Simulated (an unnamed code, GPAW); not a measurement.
Misses of the computed equilibrium volume against measured values for 12 crystals, in order of the measured value (5.91 to 33.71 Å³/atom). Calculated with the unnamed code, GPAW for static lattices; spin-orbit coupling is off unless named.

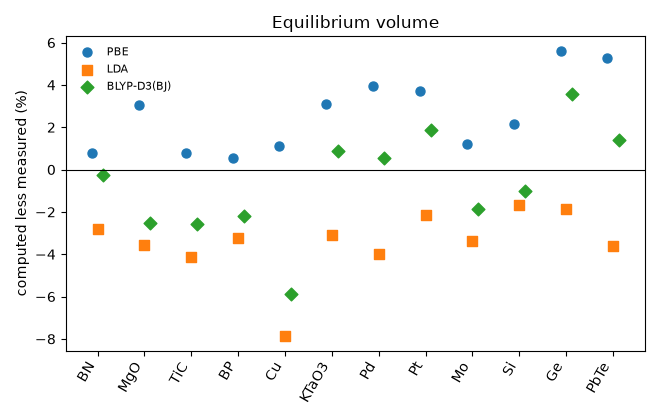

Which level lies closest to the measurements, and where is the worst miss?

BLYP-D3(BJ) lies closest. Mean absolute errors: BLYP-D3(BJ) 2.0, PBE 2.6, LDA 3.4 %; mean signed errors: PBE +2.6, LDA -3.4, BLYP-D3(BJ) -0.7. The worst miss is LDA on Cu (-7.9). Measured values as reported or quoted in pmc:10490242, doi:10.3390/nano13172448; arxiv:1807.05012; arxiv:cond-mat/0702656; arxiv:1010.2317; arxiv:1906.04101; COD entry, doi:10.1107/S0021889875010965; pmc:5456621, doi:10.3390/ma9100834; arxiv:2204.14071; pmc:8230697, doi:10.3390/ma14123222; arxiv:2412.16732; pmc:10701875, doi:10.1021/acsomega.3c06502; arxiv:2208.05712.

The unnamed code was a development build.
